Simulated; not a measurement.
Geometry relaxation, with input and output: LaCuSb$_{2}$ (part 2 of 2)

The same run, continued: LaCuSb$_{2}$ (8 atoms in the cell); DFT PBE, scalar-relativistic, plane waves, PAW, no spin polarisation; cutoff 420 eV, 8×8×4 k-mesh, Gaussian smearing of 0.1 eV. The structure derives from a Materials Project entry.

Geometry of the input (Å; fractional positions):
```
4.3965  0.0000  0.0000
0.0000  4.3965  0.0000
0.0000  0.0000  10.3795
La 0.0000  0.5000  0.7507
La 0.5000  0.0000  0.2493
Cu 0.5000  0.5000  0.5000
Cu 0.0000  0.0000  0.5000
Sb 0.5000  0.5000  0.0000
Sb 0.0000  0.0000  0.0000
Sb 0.0000  0.5000  0.3566
Sb 0.5000  0.0000  0.6434
```

```
basis re-selected at this cell: Δ(F+E_penalty+E_count) = -2.623e-4 eV, ΔP = -0.002 GPa vs the last step (what re-selecting the basis moved, of the pressure what is left beyond the Pulay correction that the steps carried, after the strain that the cell walked since its last selection, with what the two solves' SCF thresholds leave and, on support functions, any second-order correction that the steps lacked; it is no measure of the basis error at this ecutwfc). This SCF's stress stands 2.39e-2 GPa from its target on what of the cell is left free (relax.cell.stress_tol is 5.00e-2 GPa) and its largest allowed force component is 6.97e-4 eV/Å (relax.f_tol is 5.00e-3 eV/Å): within both
SCF converged after 7 iterations
Free energy (F): -51694.344669 eV
Harris-Foulkes:  -51694.344669 eV  (|F-HF|=0.00e0)
Internal energy: -51694.332834 eV  (E = F + TS)
E sigma→0 (E₀):  -51694.338752 eV
Entropy (-TS):   -0.011835 eV (-1.479 meV/atom)
Fermi energy:    12.001792 eV
--- Per-component energies (eV) ---
  E_band       = -1502.414394
  E_kinetic    = 1814.304529
  E_local      = -20715.097414  (includes V_loc(G=0)·N_el)
  E_nonlocal   = 2432.463138
  E_hartree    = 9455.755206
  E_xc         = -1011.957278
  E_vxc        = -912.202674  (∫ρ·V_xc dr)
  E_paw        = -32473.826340  (= ΣΔE_a)
  E_vpaw       = -3033.393166  (= ΣTr[D̂ρ^β])
  E_aug_tail   = 0.000565  (compensation charges beyond the density's cutoff)
  E_ewald      = -11195.975239
  E_smearing   = -0.011835  (= −TS)
  E_closure    = 0.000000  (closes the sum)
  Σ components = -51694.344669   (vs F -51694.344669, Δ=0.00e0)
--- Forces (eV/Å), atoms counted from 1 ---
  atom   1  La     0.00000000     0.00000000     0.00069704
  atom   2  La     0.00000000     0.00000000    -0.00069704
  atom   3  Cu     0.00000000     0.00000000     0.00000000
  atom   4  Cu     0.00000000     0.00000000     0.00000000
  atom   5  Sb     0.00000000     0.00000000     0.00000000
  atom   6  Sb     0.00000000     0.00000000     0.00000000
  atom   7  Sb     0.00000000     0.00000000     0.00062168
  atom   8  Sb     0.00000000     0.00000000    -0.00062168
  max |Σ_I F_I| component: 6.51e-19 eV/Å
--- Stress (GPa, compression-positive) ---
       -0.021958       0.000000       0.000000
        0.000000      -0.021958       0.000000
        0.000000       0.000000       0.023890
  P = ⅓ Tr σ = -0.0067 GPa (-0.067 kbar)
--- Band table (eV; the first three rows and the last of 45) ---
  k-point 0: bands = ["-100.6269", "-100.6265", "-58.0412", "-58.0405", "-57.9942", "-57.9942", "-57.9900", "-57.9900", "-20.6589", "-20.6581", "-16.9074", "-16.8352", "-16.7366", "-16.6794", "-16.6794", "-16.6659", "-16.6579", "-16.6339", "-16.6339", "-16.5688", "-16.5171", "-16.5171", "-16.5144", "-16.5144", "-16.5128", "-16.5112", "-16.5070", "-16.5054", "-16.5053", "-16.5045", "-4.5723", "-4.4697", "-4.3413", "-4.3413", "-4.3353", "-4.3353", "0.8213", "1.8331", "2.6408", "5.9328", "7.4547", "7.8274", "8.3623", "8.3623", "8.7043", "8.9795", "8.9795", "9.0285", "9.0285", "9.0603", "9.3856", "9.4799", "9.5453", "9.7648", "10.1724", "10.1724", "10.7967", "11.6955", "11.7466", "12.3238", "12.3238", "13.1966", "13.7809", "13.8412", "13.8412", "13.8464", "13.8464", "13.9328", "14.0091", "14.0162", "14.0168", "14.1075"]
  k-point 1: bands = ["-100.6269", "-100.6265", "-58.0412", "-58.0405", "-57.9942", "-57.9942", "-57.9900", "-57.9900", "-20.6588", "-20.6582", "-16.9074", "-16.8352", "-16.7366", "-16.6794", "-16.6794", "-16.6659", "-16.6579", "-16.6339", "-16.6339", "-16.5688", "-16.5171", "-16.5171", "-16.5145", "-16.5145", "-16.5128", "-16.5112", "-16.5070", "-16.5054", "-16.5053", "-16.5045", "-4.5593", "-4.4836", "-4.3407", "-4.3407", "-4.3359", "-4.3359", "0.8701", "1.7218", "2.7084", "5.9335", "7.2989", "8.0598", "8.3544", "8.3544", "8.7043", "8.9888", "8.9888", "9.0391", "9.0451", "9.0451", "9.1916", "9.4799", "9.7563", "9.7648", "10.1371", "10.1371", "10.8564", "11.5266", "11.8136", "12.3472", "12.3472", "12.9795", "13.6457", "13.8170", "13.8170", "13.8672", "13.8672", "14.0071", "14.0192", "14.0252", "14.0438", "14.1039"]
  k-point 2: bands = ["-100.6269", "-100.6265", "-58.0412", "-58.0405", "-57.9942", "-57.9942", "-57.9900", "-57.9900", "-20.6586", "-20.6584", "-16.9074", "-16.8351", "-16.7366", "-16.6794", "-16.6794", "-16.6659", "-16.6579", "-16.6339", "-16.6339", "-16.5688", "-16.5171", "-16.5171", "-16.5145", "-16.5145", "-16.5128", "-16.5112", "-16.5070", "-16.5054", "-16.5053", "-16.5045", "-4.5371", "-4.5068", "-4.3399", "-4.3399", "-4.3368", "-4.3368", "0.9295", "1.6103", "2.7658", "5.9342", "7.2033", "8.2548", "8.3468", "8.3468", "8.7044", "8.9935", "8.9935", "9.0188", "9.0523", "9.0670", "9.0670", "9.4799", "9.7648", "9.9066", "10.1012", "10.1012", "10.9143", "11.3391", "11.9185", "12.3703", "12.3703", "12.7382", "13.6568", "13.7938", "13.7938", "13.8848", "13.8848", "14.0056", "14.0209", "14.0328", "14.0639", "14.1017"]
  k-point 44: bands = ["-100.6267", "-100.6267", "-58.0409", "-58.0409", "-57.9946", "-57.9946", "-57.9896", "-57.9896", "-20.6396", "-20.6396", "-16.8133", "-16.8133", "-16.7807", "-16.7807", "-16.6842", "-16.6842", "-16.6296", "-16.6296", "-16.5883", "-16.5883", "-16.5192", "-16.5192", "-16.5150", "-16.5150", "-16.5097", "-16.5097", "-16.5031", "-16.5031", "-16.4998", "-16.4998", "-4.5403", "-4.5403", "-4.5367", "-4.5367", "-4.4118", "-4.4118", "2.7606", "2.7606", "3.3178", "3.3178", "6.9836", "6.9836", "7.1291", "7.1291", "8.8875", "8.8875", "8.9582", "8.9582", "8.9721", "8.9721", "9.3111", "9.3111", "9.7334", "9.7334", "9.8392", "9.8392", "10.0051", "10.0051", "10.3581", "10.3581", "13.5832", "13.5832", "13.7834", "13.7834", "13.8755", "13.8755", "14.0495", "14.0495", "14.0532", "14.0532", "14.0878", "14.0878"]
--- Relaxed structure (4 steps of the walk, 4 accepted, 1 SCFs on fresh bases) ---
  F+E_penalty+E_count = -51694.34466947 eV   max|allowed force component| = 6.970e-4 eV/Å   (the final SCF, on the basis selected at the relaxed cell)
  cell:  # Å, volume = 201.7669 Å³
    - [4.400356120970882, -6.327962031692671e-35, 0.0]
    - [-6.327962031692671e-35, 4.400356120970882, 0.0]
    - [0.0, 0.0, 10.420155026072704]
  atoms:
    - { symbol: La, position: [5.133457208346681e-36, 0.49999999999999994, 0.7480118226889195] }
    - { symbol: La, position: [0.49999999999999994, 4.277881006955548e-37, 0.2519881773110805] }
    - { symbol: Cu, position: [0.49999999999999994, 0.49999999999999994, 0.49999999999999994] }
    - { symbol: Cu, position: [6.844609611128911e-37, -1.6255947826431164e-36, 0.49999999999999994] }
    - { symbol: Sb, position: [0.49999999999999994, 0.49999999999999994, 1.2988609555574212e-34] }
    - { symbol: Sb, position: [-6.160148650016021e-36, 8.555762013911139e-38, -1.855515650796316e-35] }
    - { symbol: Sb, position: [1.3689219222257807e-36, 0.49999999999999994, 0.3524497912024324] }
    - { symbol: Sb, position: [0.49999999999999994, 4.277881006955548e-37, 0.6475502087975673] }
```

Trajectory as extended XYZ (Å, eV, eV/Å), 5 frames, from step=1 to step=5
```
8
Lattice="4.3965 0.0000 0.0000 0.0000 4.3965 0.0000 0.0000 0.0000 10.3795" Properties=species:S:1:pos:R:3:forces:R:3 step=1 energy=-51694.32216 pressure_GPa=0.65
La    0.0000    2.1983    7.7920    0.0000   0.0000  -0.2102
La    2.1983    0.0000    2.5875    0.0000   0.0000   0.2102
Cu    2.1983    2.1983    5.1897    0.0000   0.0000   0.0000
Cu    0.0000    0.0000    5.1897    0.0000   0.0000   0.0000
Sb    2.1983    2.1983    0.0000    0.0000   0.0000   0.0000
Sb    0.0000    0.0000    0.0000    0.0000   0.0000   0.0000
Sb    0.0000    2.1983    3.7018    0.0000   0.0000  -0.3229
Sb    2.1983    0.0000    6.6777    0.0000   0.0000   0.3229
8
Lattice="4.4019 0.0000 0.0000 0.0000 4.4019 0.0000 0.0000 0.0000 10.4290" Properties=species:S:1:pos:R:3:forces:R:3 step=2 energy=-51694.34068 pressure_GPa=-0.14
La    0.0000    2.2010    7.7798    0.0000   0.0000   0.1303
La    2.2010    0.0000    2.6492    0.0000   0.0000  -0.1303
Cu    2.2010    2.2010    5.2145    0.0000   0.0000   0.0000
Cu    0.0000    0.0000    5.2145    0.0000   0.0000   0.0000
Sb    2.2010    2.2010    0.0000    0.0000   0.0000   0.0000
Sb    0.0000    0.0000    0.0000    0.0000   0.0000   0.0000
Sb    0.0000    2.2010    3.6666    0.0000   0.0000   0.0728
Sb    2.2010    0.0000    6.7624    0.0000   0.0000  -0.0728
8
Lattice="4.4014 0.0000 0.0000 0.0000 4.4014 0.0000 0.0000 0.0000 10.4136" Properties=species:S:1:pos:R:3:forces:R:3 step=3 energy=-51694.34436 pressure_GPa=-0.01
La    0.0000    2.2007    7.7885    0.0000   0.0000   0.0039
La    2.2007    0.0000    2.6251    0.0000   0.0000  -0.0039
Cu    2.2007    2.2007    5.2068    0.0000   0.0000   0.0000
Cu    0.0000    0.0000    5.2068    0.0000   0.0000   0.0000
Sb    2.2007    2.2007    0.0000    0.0000   0.0000   0.0000
Sb    0.0000    0.0000    0.0000    0.0000   0.0000   0.0000
Sb    0.0000    2.2007    3.6691    0.0000   0.0000   0.0071
Sb    2.2007    0.0000    6.7445    0.0000   0.0000  -0.0071
8
Lattice="4.4004 0.0000 0.0000 0.0000 4.4004 0.0000 0.0000 0.0000 10.4202" Properties=species:S:1:pos:R:3:forces:R:3 step=4 energy=-51694.34441 pressure_GPa=-0.01
La    0.0000    2.2002    7.7944    0.0000   0.0000   0.0007
La    2.2002    0.0000    2.6258    0.0000   0.0000  -0.0007
Cu    2.2002    2.2002    5.2101    0.0000   0.0000   0.0000
Cu    0.0000    0.0000    5.2101    0.0000   0.0000   0.0000
Sb    2.2002    2.2002    0.0000    0.0000   0.0000   0.0000
Sb    0.0000    0.0000    0.0000    0.0000   0.0000   0.0000
Sb    0.0000    2.2002    3.6726    0.0000   0.0000   0.0006
Sb    2.2002    0.0000    6.7476    0.0000   0.0000  -0.0006
8
Lattice="4.4004 0.0000 0.0000 0.0000 4.4004 0.0000 0.0000 0.0000 10.4202" Properties=species:S:1:pos:R:3:forces:R:3 step=5 energy=-51694.34467 pressure_GPa=-0.01
La    0.0000    2.2002    7.7944    0.0000   0.0000   0.0007
La    2.2002    0.0000    2.6258    0.0000   0.0000  -0.0007
Cu    2.2002    2.2002    5.2101    0.0000   0.0000   0.0000
Cu    0.0000    0.0000    5.2101    0.0000   0.0000   0.0000
Sb    2.2002    2.2002    0.0000    0.0000   0.0000   0.0000
Sb    0.0000    0.0000    0.0000    0.0000   0.0000   0.0000
Sb    0.0000    2.2002    3.6726    0.0000   0.0000   0.0006
Sb    2.2002    0.0000    6.7476    0.0000   0.0000  -0.0006
```

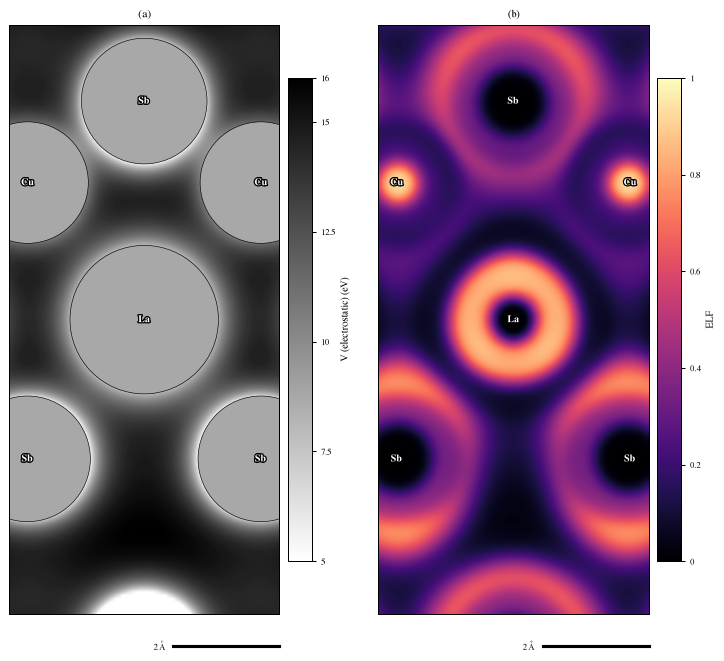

*(a) electrostatic potential (local pseudopotential plus Hartree) felt by an electron; (b) electron localisation function on the (010) plane of the conventional cell. Grey discs, where drawn, cover atomic cores.*

The section cuts through La, Cu and Sb sites. Cu–Sb (2.68 Å): the ELF is about 0.45 at the midpoint; no localised pair between them. La–Cu (3.39 Å): the ELF is about 0.10 at the midpoint; no shared electron pair. La–Sb (3.43 Å): the ELF peaks at about 0.65 in the valence shell of Sb, 1.4 Å from its nucleus, and drops to about 0.15 between the two atoms; no shared electron pair. The strong features right at La and Cu lie inside the PAW spheres (semicore, d or f shells) and say nothing about bonding. Outside the cores the potential energy rises away from the atoms and is highest about 2.2 Å from the nearest atoms; outside the discs it spans about 10 eV, and its zero is arbitrary. In a PAW calculation such maps are meaningful between the atoms, not at the nuclei.

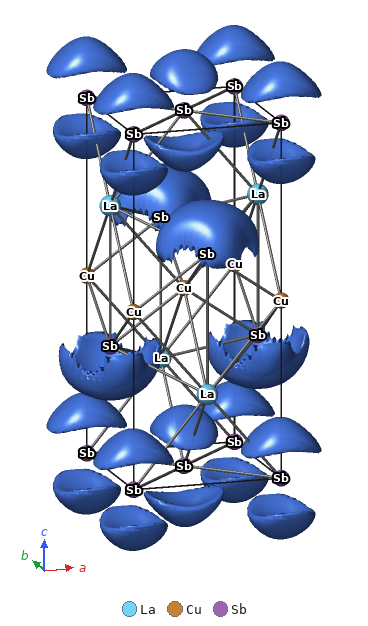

*Isosurface of the ELF at 0.55 (blue), seen slightly off an axis. Only the valence region is drawn (cores and ρ < 0.01 e/Å³ removed). Sticks mark near contacts. The outline is the cell set on symmetry axes.*

Values along some short contacts: Cu–Sb (2.68 Å): the ELF is about 0.45 at the midpoint (no localised pair between them). Sb–Sb (3.11 Å): the ELF is about 0.45 at the midpoint; no localised pair between them.

Results in brief

| quantity | value |
| --- | --- |
| outcome | converged |
| space group (tolerance 0.01 Å) | P4/nmm (129) |
| electrons treated | 120 |
| free energy | −51694.3447 eV |
| Fermi energy | 12.002 eV |
| gap on the k-point mesh | none (metallic) |
| pressure | −0.01 GPa |
| final volume | 201.77 Å³ |
| largest force (length of the vector) at the end | 0.001 eV/Å |
| final cell | a = 4.400 Å, b = 4.400 Å, c = 10.420 Å, α = 90.00°, β = 90.00°, γ = 90.00° |
| wall time | 1.7 min (CPU time 6.3 min) |
| peak memory | 1 GiB |
